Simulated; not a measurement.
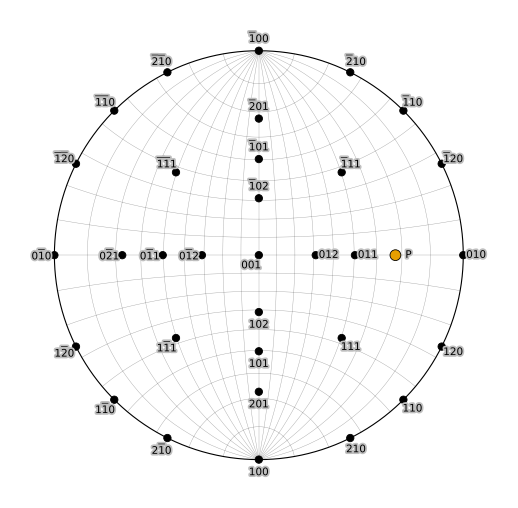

Crystal: ZnNi, the geometry relaxed at a target pressure of 10 GPa with DFT PBE, scalar-relativistic, plane waves, PAW. Stereographic projection of plane normals (upper hemisphere) centred on (0 0 1). Geometry calculated from the standardised cell; symmetry tolerance 0.002 Å.

a = 2.662 Å, b = 2.662 Å, c = 3.213 Å, α = 90.00°, β = 90.00°, γ = 90.00°.

Question: Index the pole marked P.

Answer: P is (0 2 1), 67.5° from the centre.

Question: What is the angle between the normals of (1 0 2) and (−1 0 1), and what are their d_hkl = 1/|g|?

Answer: 81.5°; d = 1.375 Å and 2.050 Å.

Run time: the run behind this (2 atoms in its input) took 34 s of wall time on one thread (processor not recorded). The program was a development build.
